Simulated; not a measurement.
**Band-structure calculation of NiSi (part 1 of 2)**

The run: band-structure calculation of NiSi (Pmmn, 4 atoms in the cell). Method and program: DFT r2SCAN, scalar-relativistic, plane waves, PAW, spin-polarised.

The structure derives from an entry of the Crystallography Open Database. Figures and captions count atoms from 1; the log counts them from 0 in places.

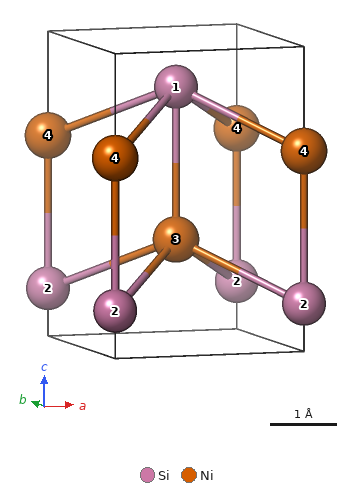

*The structure (ball-and-stick view of the cell of the calculation, seen slightly off an axis; atoms are numbered from 1 in the order of the input).*

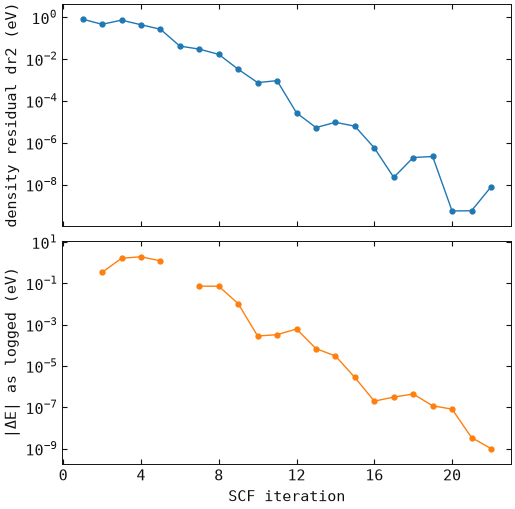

*Convergence of the self-consistent field: density residual dr2 and size of the energy change against the SCF iteration.*

The residual falls unevenly and jumps up by a factor of two or more 2 times on the way down.

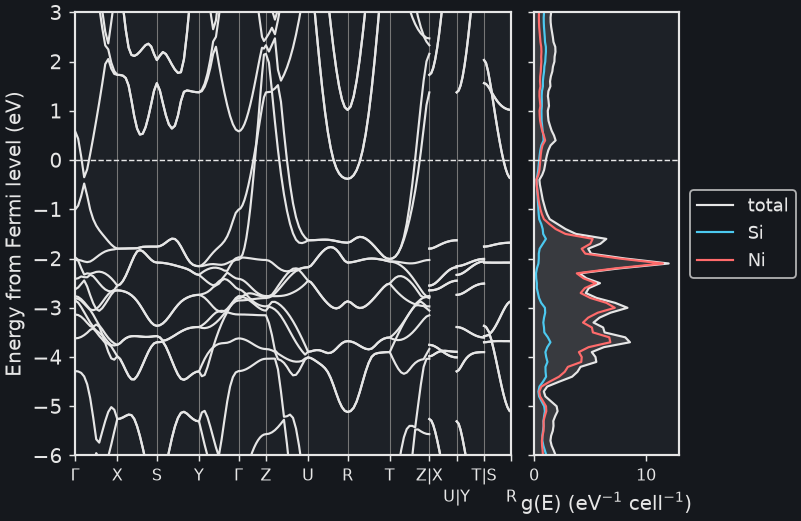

*Band structure along Γ–X–S–Y–Γ–Z–U–R–T–Z|X–U|Y–T|S–R and density of states (projected on Löwdin-orthogonalised atomic shells), with energies from the Fermi level.*

Bands cross the Fermi level: a metal at this level of theory.

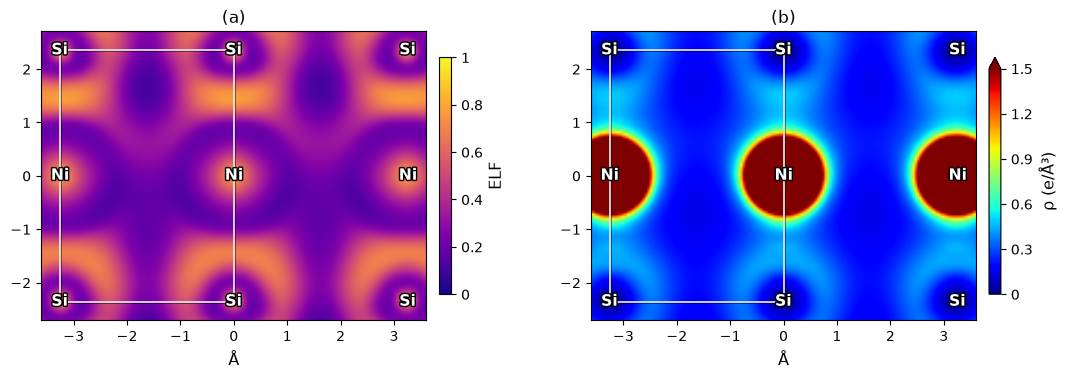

*(a) electron localisation function; (b) valence pseudo-density on the (100) plane of the conventional cell.*

Atoms in the plane: Si and Ni. Si–Ni (2.36 Å): ρ is about 0.41 e/Å³ halfway; the ELF is about 0.45 at the midpoint. Away from the nuclei the density in this plane falls to 0.14 e/Å³ at its lowest. The strong features right at Ni lie inside the PAW spheres (semicore, d or f shells) and say nothing about bonding. The plotted fields are those of the smooth pseudo-waves, so they aren't physical inside the PAW spheres.

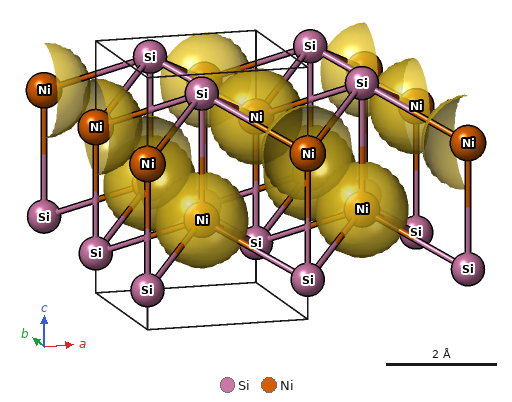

*Isosurface of the valence electron density at 0.8 e/Å³ (yellow), seen slightly off an axis. Sticks mark near contacts. The outline is the cell set on symmetry axes.*

At this value the density breaks into separate islands; it holds about 70 % of the electrons treated as valence (semicore included). It is pinched off along the Si–Ni (2.35 Å) and Si–Ni (2.40 Å) contacts. On the grid the lowest density along these lines, outside the cores, is 0.47 e/Å³ (Si–Ni, 2.35 Å) and 0.41 e/Å³ (Si–Ni, 2.40 Å).

These pictures come from the run below.

Input file
```yaml
crystal:
  lattice:
    - [3.0552835513, 0.0, 0.0]
    - [0.0, 3.2583147497, 0.0]
    - [0.0, 0.0, 4.7093899711]
  atoms:
    - { symbol: Si, position: [0.5, 0.5, 0.8431827248] }
    - { symbol: Si, position: [0.0, 0.0, 0.1568172752] }
    - { symbol: Ni, position: [0.5, 0.5, 0.342305983], spin: 2.0 }
    - { symbol: Ni, position: [0.0, 0.0, 0.657694017], spin: 2.0 }
basis:
  ecutwfc: 500
kpoints:
  mp_grid: { grid: [14, 12, 10] }
  band_path:
    path:
      - [[0.0, 0.0, 0.0], [0.5, 0.0, 0.0], [0.5, 0.5, 0.0], [0.0, 0.5, 0.0], [0.0, 0.0, 0.0], [0.0, 0.0, 0.5], [0.5, 0.0, 0.5], [0.5, 0.5, 0.5], [0.0, 0.5, 0.5], [0.0, 0.0, 0.5]]
      - [[0.5, 0.0, 0.0], [0.5, 0.0, 0.5]]
      - [[0.0, 0.5, 0.0], [0.0, 0.5, 0.5]]
      - [[0.5, 0.5, 0.0], [0.5, 0.5, 0.5]]
    npoints: 14
hamiltonian:
  xc: r2scan
scf:
  occupations: { method: gaussian, width: 0.1 }
  n_extra_bands: 10
output:
  forces: true
  stress: true
  eigenvalues: true
  populations: true
  dos: { projected: true, de: 0.02, nscf_kmesh: { grid: [21, 18, 15] } }
  bader: true
  write_density: true
  write_potential: true
  elf: true
  volumetric_format: npy
magnetization:
  spin_polarized: true
```

Launch command:
```bash
dft run input.yaml --threads 1 --pin off --max-ram 2560MiB --backend cpu --events-out ev --progress --plain --runs-dir out
```

Log
```
scf.n_extra_bands = 10 over 22 filled bands (N_el = 44.0): the run solves 32 bands
Engine: dft, aarch64-unknown-linux-gnu
Pseudopotentials: kind: paw
Pseudopotential: Si, paw, valence charge 4, recommended cutoff 500 eV (meta_gga), Si.paw
Pseudopotential: Ni, paw, valence charge 18, recommended cutoff 500 eV (meta_gga), Ni.paw
Functional definition: r2SCAN
  parameter k0 = 0.174
  parameter k1 = 0.065
  parameter a1 = 4.9479
  exchange = r2scan_x(k0 = k0, k1 = k1, a1 = a1)
  correlation = r2scan_c
Crystal: 4 atoms, lattice volume = 46.882 Å³
Basis set: ecut = 500 eV, 1193 PW (Γ), exchange–correlation on 96×96×144 points (64 copies of the dense FFT grid, shifted against one another)
Bands: 32, of which v1, the nominal top of the filled ones, is band 22 counted from 1 (21 counted from 0)
Symmetry: 8 space group operations
Space group: Pmmn (ITA 59), of the structure as read, at distance tolerance 3.6e-5 Å
Magnetic group: BNS 59.405 (UNI 503), of the structure as read, at distance tolerance 3.6e-5 Å
k-points: 336 of 1680
Non-local potential: Si, projectors of the file, l = 0: 2, l = 1: 2, l = 2: 2
Non-local potential: Ni, projectors of the file, l = 0: 3, l = 1: 2, l = 2: 3, l = 3: 1
PAW form: soft (Blöchl's): semilocal exchange-correlation on the pseudo side does not see the compensation charge
PAW frozen core: Si, regenerated for the run's functional (the file was generated under x = pbe(κ = 0.804, μ = 0.2195149727645171), c = pbe(β = 0.06672455060314922))
PAW frozen core: Ni, regenerated for the run's functional (the file was generated under x = pbe(κ = 0.804, μ = 0.2195149727645171), c = pbe(β = 0.06672455060314922))
PAW one-centre angular grid: Si, 302 points (default); XC on 160 Gauss nodes
PAW one-centre angular grid: Ni, 590 points (default); XC on 160 Gauss nodes
Initial density: superposition of atomic densities (chi_scale 0.1, normalization cell)
Starting moments: Σ|m| = 4 μB on 2 of 4 sites
Initial wavefunctions: pseudopotential atomic-orbital guess
Functional: x = r2scan, c = r2scan; τ floored in thin density (d = 2e-4 eV/Å³)
iter 1 solved again at ethr=2.68e-3 eV; its pass at ethr=3.10e-3 eV (dr2=1.18e0 eV) is discarded
```

The r2SCAN single point behind this (4 atoms in its input) took 8.4 min (wall time) on one thread of Arm Neoverse V2. The host was shared with other jobs. The program was a development build.
